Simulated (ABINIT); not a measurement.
## Run report: Si, geometry relaxation (part 1 of 3)

- system: Si (P6₃/mmc, 4 atoms in the cell)
- method: Kohn-Sham DFT of a periodic cell, LDA, PseudoDojo NC SR LDA v0.4.1 standard, no spin polarisation (ABINIT 10.8.3)

The structure derives from a Materials Project entry.

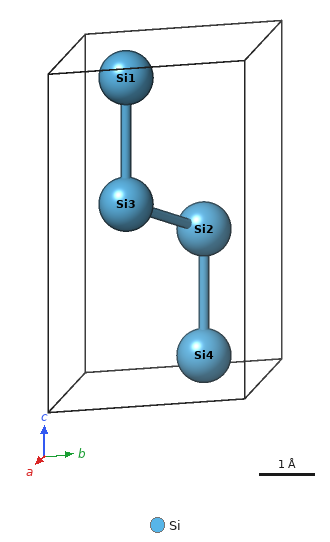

Figure 1. The starting structure (ball-and-stick view of the cell of the calculation, seen slightly off an axis; atoms are numbered from 1 in the order of the input). An atom can appear more than once, as a periodic image.

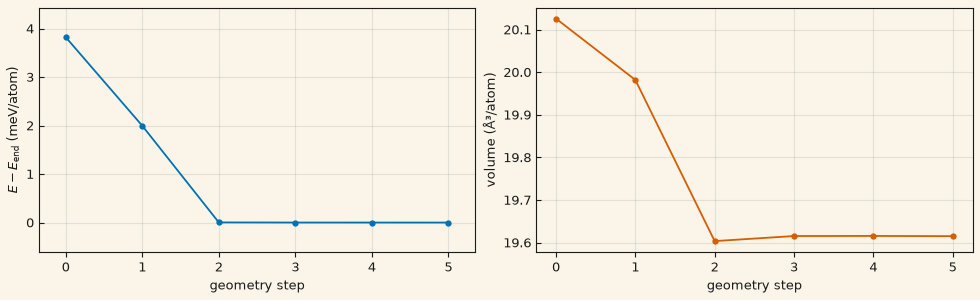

Figure 2. Progress of the relaxation, step by step (steps are counted from 0).

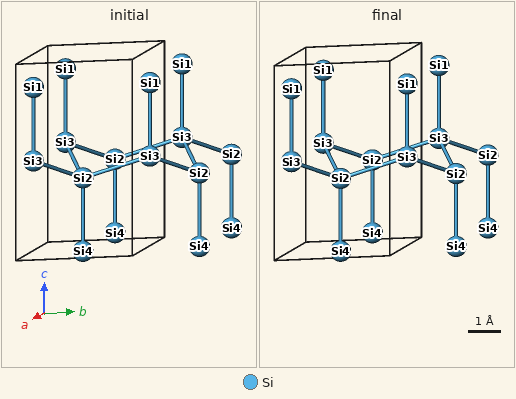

Figure 3. Before (left) and after (right) the relaxation, at one scale (ball-and-stick view of the cell of the calculation, repeated 2 × 2 × 1, seen slightly off an axis). No atom moves by more than 0.005 Å relative to the cell. The volume changes by −2.5 %, with a = b 3.831 → 3.799 Å (−0.8 %), c 6.333 → 6.277 Å (−0.9 %). Among the contacts that change: Si1–Si4 2.352 → 2.331 Å, Si1–Si3 2.368 → 2.349 Å. The space group stays P6_3/mmc (No. 194). The energy falls by 3.8 meV per atom in 5 geometry steps. The largest force component goes from 0.02 to 0.0003 eV/Å. (Atoms are counted from 1 in the order of the input.)

The input that produced these results follows, with the program's output.

The input
```
# Pseudopotentials
pp_dirpath "./"
pseudos "Si.upf"

# Structure
acell 3*1.0 Angstrom
rprim
     3.8313174605     0.0000000000     0.0000000000
    -1.9156587303     3.3180182508     0.0000000000
     0.0000000000     0.0000000000     6.3326220002
ntypat 1
znucl 14
natom 4
typat 1 1 1 1
chkprim 0
chksymtnons 0
tolsym 1.0e-6
xred
            2/3            1/3   0.9369905000
            1/3            2/3   0.4369905000
            2/3            1/3   0.5630095000
            1/3            2/3   0.0630095000

# Plane-wave basis
ecut 16.0
ecutsm 0.5

# k points
kptopt 1
ngkpt 6 6 3
nshiftk 1
shiftk 0.0 0.0 0.0

# Exchange and correlation
ixc 7

# Bands and occupations
nband 12
occopt 3
tsmear 0.05 eV

# SCF cycle
nstep 80
tolvrs 1.0e-12

# Output
iomode 3
prteig 0
prtebands 0
prtwf 0
prtden 0

# Relaxation
ionmov 2
optcell 2
ntime 50
tolmxf 2.0e-5
dilatmx 1.08
```

Launched with:
```bash
abinit run.abi > log 2>&1
```

Output
```
.Version 10.8.3 of ABINIT
 Symmetries : space group P6_3/m m c (#194); Bravais hP (primitive hexag.)
================================================================================
 Values of the parameters that define the memory need of the present run
     intxc =       0    ionmov =       2      iscf =       7    lmnmax =       6
     lnmax =       6     mgfft =      48  mpssoang =       3    mqgrid =    3001
     natom =       4  nloc_mem =       1    nspden =       1   nspinor =       1
    nsppol =       1      nsym =      24    n1xccc =    2501    ntypat =       1
    occopt =       3   xclevel =       1
       mpw =        2099          nfft =       43200          nkpt =          14
================================================================================
================================================================================

--------------------------------------------------------------------------------
------------- Echo of variables that govern the present computation ------------
--------------------------------------------------------------------------------
 -outvars: echo values of preprocessed input variables --------
            acell      1.8897261259E+00  1.8897261259E+00  1.8897261259E+00 Bohr
              amu      2.80855000E+01
          chkprim           0
      chksymtnons           0
          dilatmx      1.08000000E+00
             ecut      1.60000000E+01 Hartree
           ecutsm      5.00000000E-01 Hartree
           ionmov           2
              ixc           7
         kptrlatt        6    0    0      0    6    0      0    0    3
          kptrlen      3.59007637E+01
            natom           4
            nband          12
            ngfft          30      30      48
             nkpt          14
            nstep          80
             nsym          24
            ntime          50
           ntypat           1
           occopt           3
          optcell           2
           prtden           0
        prtebands           0
           prteig           0
            prtwf           0
            rprim      3.8313174605E+00  0.0000000000E+00  0.0000000000E+00
                      -1.9156587303E+00  3.3180182508E+00  0.0000000000E+00
                       0.0000000000E+00  0.0000000000E+00  6.3326220002E+00
          spgroup         194
           tolmxf      2.00000000E-05
           tolsym      1.00000000E-06
           tolvrs      1.00000000E-12
           tsmear      1.83746611E-03 Hartree
            typat      1  1  1  1
           xangst      1.9156587302E+00  1.1060060836E+00  5.9336066543E+00
                      -3.3332940182E-11  2.2120121672E+00  2.7672956542E+00
                       1.9156587302E+00  1.1060060836E+00  3.5653263460E+00
                      -3.3332940182E-11  2.2120121672E+00  3.9901534592E-01
            xcart      3.6200703508E+00  2.0900485916E+00  1.1212891515E+01
                      -6.2990127915E-11  4.1800971832E+00  5.2294308958E+00
                       3.6200703508E+00  2.0900485916E+00  6.7374903435E+00
                      -6.2990127915E-11  4.1800971832E+00  7.5402972383E-01
             xred      6.6666666667E-01  3.3333333333E-01  9.3699050000E-01
                       3.3333333333E-01  6.6666666667E-01  4.3699050000E-01
                       6.6666666667E-01  3.3333333333E-01  5.6300950000E-01
                       3.3333333333E-01  6.6666666667E-01  6.3009500000E-02
            znucl       14.00000

================================================================================

 chkinp: Checking input parameters for consistency.

================================================================================
== DATASET  1 ==================================================================

--- !DatasetInfo
iteration_state: {dtset: 1, }
dimensions: {natom: 4, nkpt: 14, mband: 12, nsppol: 1, nspinor: 1, nspden: 1, mpw: 2099, }
cutoff_energies: {ecut:  16.0, pawecutdg:  -1.0, }
electrons: {nelect:   1.60000000E+01, charge:   0.00000000E+00, occopt:   3.00000000E+00, tsmear:   1.83746611E-03, }
meta: {optdriver: 0, ionmov: 2, optcell: 2, iscf: 7, paral_kgb: 0, }
...

 Exchange-correlation functional for the present dataset will be:
  LDA: Perdew-Wang 92 LSD fit to Ceperley-Alder data - ixc=7
  J.P.Perdew and Y.Wang, PRB 45, 13244 (1992)

 Real(R)+Recip(G) space primitive vectors, cartesian coordinates (Bohr,Bohr^-1):
 R(1)=  7.2401407  0.0000000  0.0000000  G(1)=  0.1381189  0.0797430  0.0000000
 R(2)= -3.6200704  6.2701458  0.0000000  G(2)=  0.0000000  0.1594859  0.0000000
 R(3)=  0.0000000  0.0000000 11.9669212  G(3)=  0.0000000  0.0000000  0.0835637
 Unit cell volume ucvol=  5.4325918E+02 bohr^3
 Angles (23,13,12)=  9.00000000E+01  9.00000000E+01  1.20000000E+02 degrees

 getcut: wavevector=  0.0000  0.0000  0.0000  ngfft=  30  30  48
         ecut(hartree)=     18.662   => boxcut(ratio)=   2.06258

--- Pseudopotential description ------------------------------------------------
- pspini: atom type   1  psp file is ./Si.upf
  14.00000   4.00000  180309                  znucl, zion, pspdat
12 -1012 2 -1 1510                            pspcod,pspxc,lmax,lloc,mmax
     nproj     2     2     2

   4.26882533E+02                                ecore*ucvol(ha*bohr**3)
--------------------------------------------------------------------------------

================================================================================

=== [ionmov= 2] Broyden-Fletcher-Goldfarb-Shanno method (forces)
================================================================================

--- Iteration: ( 1/50) Internal Cycle: (1/1)
--------------------------------------------------------------------------------

---SELF-CONSISTENT-FIELD CONVERGENCE--------------------------------------------

--- !BeginCycle
iteration_state: {dtset: 1, itime: 1, icycle: 1, }
solver: {iscf: 7, nstep: 80, nline: 4, wfoptalg: 0, }
tolerances: {tolvrs: 1.00E-12, }
...

     iter   Etot(hartree)      deltaE(h)  residm     vres2
 ETOT  1  -17.035114586797    -1.704E+01 1.047E-02 1.866E+01
 ETOT  2  -17.047107602295    -1.199E-02 1.190E-03 6.814E-01
 ETOT  3  -17.047248622162    -1.410E-04 4.616E-04 1.980E-02
 ETOT  4  -17.047250838495    -2.216E-06 4.376E-04 2.044E-04
 ETOT  5  -17.047250863480    -2.498E-08 1.699E-04 3.625E-06
 ETOT  6  -17.047250864026    -5.466E-10 5.366E-04 8.445E-08
 ETOT  7  -17.047250864039    -1.335E-11 1.215E-04 6.647E-10
 ETOT  8  -17.047250864039     8.882E-14 2.991E-04 1.556E-11
 ETOT  9  -17.047250864039     1.066E-14 4.057E-05 1.518E-13

 At SCF step    9       vres2   =  1.52E-13 < tolvrs=  1.00E-12 =>converged.

 Cartesian components of stress tensor (hartree/bohr^3)
  sigma(1 1)=  7.92258206E-05  sigma(3 2)=  0.00000000E+00
  sigma(2 2)=  7.92258206E-05  sigma(3 1)=  0.00000000E+00
  sigma(3 3)=  8.04004477E-05  sigma(2 1)=  2.29897690E-14

--- !ResultsGS
iteration_state: {dtset: 1, itime: 1, icycle: 1, }
comment   : Summary of ground state results
lattice_vectors:
- [  7.2401407,   0.0000000,   0.0000000, ]
- [ -3.6200704,   6.2701458,   0.0000000, ]
- [  0.0000000,   0.0000000,  11.9669212, ]
lattice_lengths: [   7.24014,    7.24014,   11.96692, ]
lattice_angles: [ 90.000,  90.000, 120.000, ] # degrees, (23, 13, 12)
lattice_volume:   5.4325918E+02
convergence: {deltae:  1.066E-14, res2:  1.518E-13, residm:  4.057E-05, diffor: null, }
etotal    :  -1.70472509E+01
entropy   :   0.00000000E+00
fermie    :   1.85687775E-01
cartesian_stress_tensor: # hartree/bohr^3
- [  7.92258206E-05,   2.29897690E-14,   0.00000000E+00, ]
- [  2.29897690E-14,   7.92258206E-05,   0.00000000E+00, ]
- [  0.00000000E+00,   0.00000000E+00,   8.04004477E-05, ]
pressure_GPa:  -2.3424E+00
xred      :
- [  6.6667E-01,   3.3333E-01,   9.3699E-01, Si]
- [  3.3333E-01,   6.6667E-01,   4.3699E-01, Si]
- [  6.6667E-01,   3.3333E-01,   5.6301E-01, Si]
- [  3.3333E-01,   6.6667E-01,   6.3010E-02, Si]
cartesian_forces: # hartree/bohr
- [ -6.04345781E-29,  -2.49611427E-28,   3.94141611E-04, ]
- [ -2.32440685E-29,   1.36883686E-28,   3.94141611E-04, ]
- [  1.06922715E-28,   1.69091612E-28,  -3.94141611E-04, ]
- [ -2.32440685E-29,  -5.63638707E-29,  -3.94141611E-04, ]
force_length_stats: {min:   3.94141611E-04, max:   3.94141611E-04, mean:   3.94141611E-04, }
...

 Integrated electronic density in atomic spheres:
 ------------------------------------------------
 Atom  Sphere_radius  Integrated_density
    1        2.00000          1.79657541
    2        2.00000          1.79657541
    3        2.00000          1.79657541
    4        2.00000          1.79657541

---OUTPUT-----------------------------------------------------------------------

 Cartesian coordinates (xcart) [bohr]
  3.62007035084526E+00  2.09004859159187E+00  1.12128915154502E+01
 -6.29901279154501E-11  4.18009718318373E+00  5.22943089581199E+00
  3.62007035084526E+00  2.09004859159187E+00  6.73749034346435E+00
 -6.29901279154501E-11  4.18009718318373E+00  7.54029723826182E-01
 Reduced coordinates (xred)
  6.66666666666667E-01  3.33333333333333E-01  9.36990500000000E-01
  3.33333333333333E-01  6.66666666666667E-01  4.36990500000000E-01
  6.66666666666667E-01  3.33333333333333E-01  5.63009500000000E-01
  3.33333333333333E-01  6.66666666666667E-01  6.30095000000000E-02
 Cartesian forces (fcart) [Ha/bohr]; max,rms= 3.94142E-04 2.27558E-04 (free atoms)
 -6.04345781093198E-29 -2.49611427259075E-28  3.94141611278176E-04
 -2.32440685035845E-29  1.36883685915417E-28  3.94141611278176E-04
  1.06922715116489E-28  1.69091612015207E-28 -3.94141611278176E-04
 -2.32440685035845E-29 -5.63638706715487E-29 -3.94141611278176E-04
 Gradient of E wrt nuclear positions in reduced coordinates (gred)
  4.37554848762588E-28  1.34632261157719E-27 -4.71666161928740E-03
  1.68290326447149E-28 -9.42425828104036E-28 -4.71666161928740E-03
 -7.74135501656886E-28 -6.73161305788597E-28  4.71666161928740E-03
  1.68290326447149E-28  2.69264522315439E-28  4.71666161928740E-03
 Scale of Primitive Cell (acell) [bohr]
  1.88972612590778E+00  1.88972612590778E+00  1.88972612590778E+00
 Real space primitive translations (rprimd) [bohr]
  7.24014070175351E+00  0.00000000000000E+00  0.00000000000000E+00
 -3.62007035097124E+00  6.27014577477560E+00  0.00000000000000E+00
  0.00000000000000E+00  0.00000000000000E+00  1.19669212392763E+01
 Unitary Cell Volume (ucvol) [Bohr^3]=  5.43259183736873E+02
 Angles (23,13,12)= [degrees]
  9.00000000000000E+01  9.00000000000000E+01  1.20000000000318E+02
 Lengths [Bohr]
  7.24014070175351E+00  7.24014070187295E+00  1.19669212392763E+01
 Stress tensor in cartesian coordinates (strten) [Ha/bohr^3]
  7.92258206210022E-05  2.29897689735757E-14  0.00000000000000E+00
  2.29897689735757E-14  7.92258205804318E-05  0.00000000000000E+00
  0.00000000000000E+00  0.00000000000000E+00  8.04004476819698E-05
 Total energy (etotal) [Ha]= -1.70472508640394E+01

--- Iteration: ( 2/50) Internal Cycle: (1/1)
--------------------------------------------------------------------------------

---SELF-CONSISTENT-FIELD CONVERGENCE--------------------------------------------

--- !BeginCycle
iteration_state: {dtset: 1, itime: 2, icycle: 1, }
solver: {iscf: 7, nstep: 80, nline: 4, wfoptalg: 0, }
tolerances: {tolvrs: 1.00E-12, }
...

     iter   Etot(hartree)      deltaE(h)  residm     vres2
 ETOT  1  -17.047505805379    -1.705E+01 6.811E-04 5.306E-02
 ETOT  2  -17.047518785072    -1.298E-05 1.391E-04 3.154E-03
 ETOT  3  -17.047519324326    -5.393E-07 2.478E-05 7.141E-05
 ETOT  4  -17.047519331714    -7.388E-09 3.603E-05 5.511E-07
 ETOT  5  -17.047519331781    -6.676E-11 1.786E-05 6.523E-09
 ETOT  6  -17.047519331782    -1.027E-12 1.058E-05 6.752E-11
 ETOT  7  -17.047519331782     1.066E-14 9.289E-06 1.094E-12
 ETOT  8  -17.047519331782    -1.883E-13 2.932E-06 1.704E-14

 At SCF step    8       vres2   =  1.70E-14 < tolvrs=  1.00E-12 =>converged.

 Cartesian components of stress tensor (hartree/bohr^3)
  sigma(1 1)=  5.77002421E-05  sigma(3 2)=  0.00000000E+00
  sigma(2 2)=  5.77002421E-05  sigma(3 1)=  0.00000000E+00
  sigma(3 3)=  5.93301684E-05  sigma(2 1)=  2.29805546E-14
```

Timing: the LDA cell relaxation behind this (4 atoms in its input) took 36 s on one thread of Arm Neoverse V2. The host was shared, so the time is rough.
